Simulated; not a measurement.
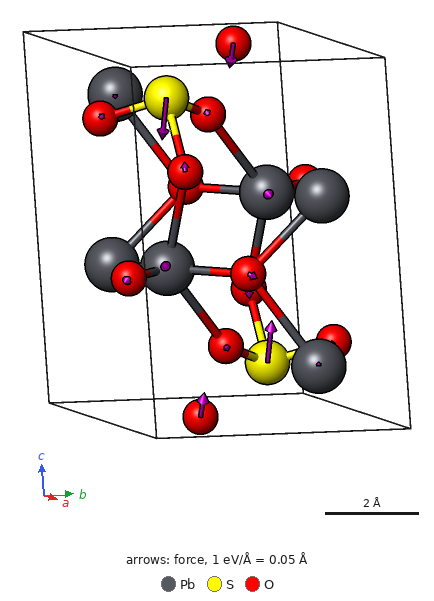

Starting geometry of crystalline Pb$_{3}$SO$_{6}$ (set up in P2_1/m) with the computed forces as purple arrows. A ball-and-stick model of the cell of the calculation, seen slightly off an axis.

Computed with an electronic-structure code, DFT, PBE, plane-wave PAW, default files, scalar-relativistic. Set-up: plane-wave cutoff 420 eV; k-point mesh 3 × 4 × 3; occupations fermi dirac; smearing width 0.02 eV; no spin polarisation; atoms relaxed in a fixed cell; force threshold 0.02 eV/Å; at most 60 steps.

What follows when this structure is relaxed?

It isn't relaxed: the largest force vector, on S atoms, is 20.09 eV/Å. The final displacements follow the starting forces only in part (cosine between the two patterns 0.49). The largest moves, 0.33 Å, are those of O atoms. Largest moves by element: O 0.33 Å, S 0.18 Å, Pb 0.05 Å. The cell stays as it was. Near-neighbour distances that change, for instance: O–S 1.935 → 1.517 Å, O–Pb 2.556 → 2.301 Å, O–Pb 1.963 → 2.207 Å, O–S 1.315 → 1.481 Å. Bond angles that change, for instance: Pb–O–Pb 125.7° → 111.4°, O–S–O 96.0° → 109.2°, Pb–O–Pb 99.2° → 111.2°. The space group stays P2_1/m (No. 11). Over 9 geometry steps the energy falls by 437 meV per atom. Largest force component: 19 eV/Å at the start, 0.016 eV/Å at the end. Cost: 5.6 min on 1 thread of Arm Neoverse V2, on a shared host, peak memory 0.81 GiB.
